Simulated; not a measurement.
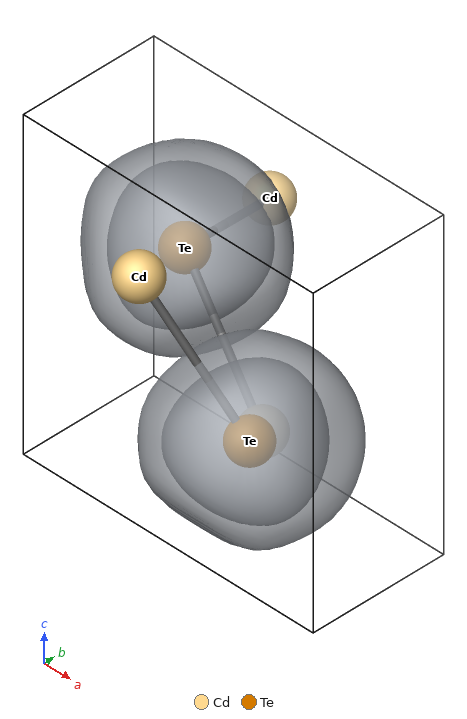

CdTe. Isosurface of the electron localisation function at 0.6 (grey), seen slightly off an axis. Core shells and regions of very low density are left out. Sticks mark near contacts.

Space group P2₁; a structure from a database of computed crystals, not necessarily the ambient phase; changed on purpose from its base cell (mode 4 frozen in at -0.310 Å, strain +e along z and -e/2 along x and y +0.0350); not relaxed (largest force 0.3 eV/Å); PAW files of the earlier set (soft_1).

The calculation used DFT PBE, scalar-relativistic, plane waves, PAW.

Q: Where are the electrons localised?

A: At this value the surface marks out two regions wrapped around Te (the valence shell of each), counted in one cell of 4 atoms. Regions shared between cells count once. Profiles from the grid: Cd–Te (2.80 Å): the ELF is about 0.50 at the midpoint. Cd–Te (2.86 Å): the ELF is about 0.50 at the midpoint and 0.15 at its lowest between the atoms.

Q: Does the calculation make it a metal, or give it a gap?

A: It is gapped, with a Kohn–Sham gap of 0.55 eV on the k-point mesh (the band edges may lie off the mesh, which would make the gap smaller).

Time and hardware: the PBE single point behind this (4 atoms in its input) took 3.2 min of wall time on one thread of Arm Neoverse N1, with a peak memory of 0.71 GiB. Launch command: `dft run input.yaml --threads 1 --pin off --max-ram 2048MiB --backend cpu --events-out ev --progress --plain --runs-dir out`. The host was shared with other jobs. The program was a development build.
